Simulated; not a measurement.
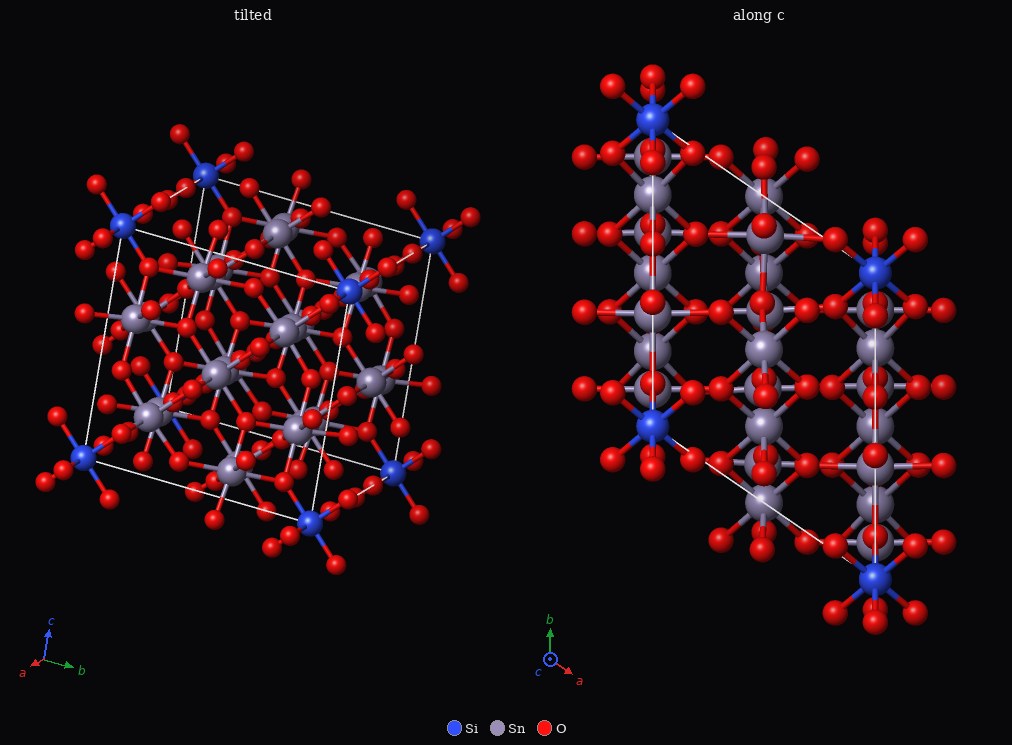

This ball-and-stick model is shown slightly off an axis and along the c axis. The lines enclose the simulation cell; boundary atoms appear with their images. A few atoms beyond the faces are included. Cell: a = 9.410 Å, b = 9.410 Å, c = 9.410 Å, α = 93.02°, β = 118.26°, γ = 118.29°.

What can be read from this drawing?

The compound is SiSn₁₅O₃₂. The cell has 48 atoms, namely 1 Si, 15 Sn, 32 O. Si is linked to six O in a distorted octahedral arrangement at about 1.9 Å. Sn is linked to six O in a distorted octahedral arrangement at about 2.1 to 2.2 Å. The bonds build a three-dimensional framework.

The model was built from a structure listed in the Materials Project, repeated into a supercell with a point defect put in. The atoms were relaxed in a fixed cell with DFT PBE, scalar-relativistic, plane waves, PAW.

A run of the PBE relaxation behind this (48 atoms in its input) took 66 s (wall time) on 4 threads of Intel Xeon Platinum 8488C (Sapphire Rapids), with a peak memory of 2.9 GiB. The host was shared with other jobs. The program was a development build.
